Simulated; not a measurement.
Here is a crystal structure:

```
Al Ni
1.0
     4.04274    0.00000    0.00000
    -2.02137    3.50112    0.00000
     0.00000    0.00000    4.90537
Al Ni
3 2
Direct
  0.00000 0.00000 0.00000
  0.33333 0.66667 0.64762
  0.66667 0.33333 0.35238
  0.33333 0.66667 0.14658
  0.66667 0.33333 0.85342
```

Before looking at a picture, describe the arrangement of atoms.

Answer. Its composition is Al₃Ni₂. Space group: P-3m1 (No. 164). Lattice: primitive hexagonal. Atoms per cell: 5 (3 Al, 2 Ni). The numbers of neighbours within bonding distance are Al 6 to 8 (mean 7.3) and Ni 11.

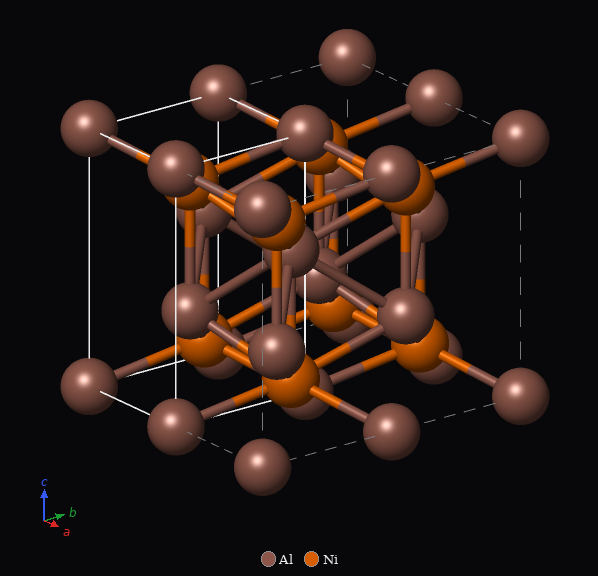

Structure drawing (ball-and-stick), viewed slightly off an axis. A block of 2×2×1 cells is shown, with one conventional unit cell in solid outline.

It goes back to a structure listed in the Materials Project. Earlier steps of the study may have refined or changed the cell and positions. It was the input of a calculation with the program.

A run of the PBE single point behind this (5 atoms in its input) took 6.4 s (wall time) on one thread of Intel Xeon 6975P-C (Granite Rapids), with a peak memory of 0.5 GiB. The host was shared, so the time is rough. The program was a development build.
